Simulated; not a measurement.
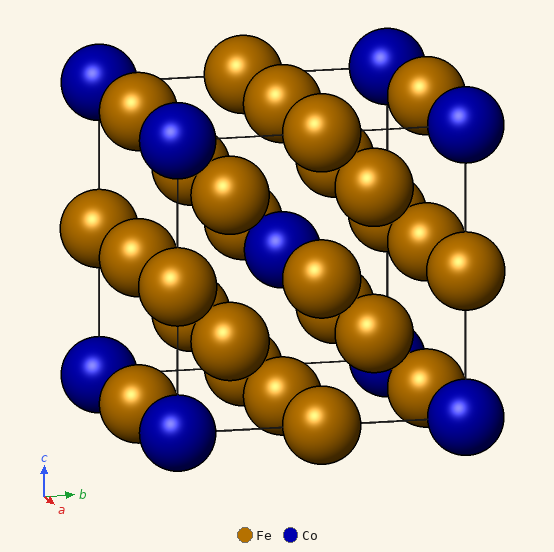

A spheres-only rendering, viewed slightly off an axis. The lines enclose the conventional unit cell; boundary atoms appear with their images.

The box has a = 5.590 Å, b = 5.590 Å, c = 5.590 Å, α = 90.00°, β = 90.00°, γ = 90.00°.

The composition is Fe7Co.

> Which of the Bravais lattices applies?

Body-centred cubic.

> What space-group symmetry does the structure have?

Im-3m (No. 229), with Fe on 6b, Fe on 8c and Co on 2a.

The cell started as a structure listed in the Materials Project. Earlier steps of the study, as a rule a relaxation of our own, may have changed the cell and positions, so they can lie some per cent off the listed ones. It was run through an electronic-structure code as a DFT input.

The PBEsol single point behind this (8 atoms in its input) needed 27 s of wall time on 2 threads of Intel Xeon 6975P-C (Granite Rapids), with a peak memory of 0.9 GiB. The host was shared, so the time is rough. The program was a development build.
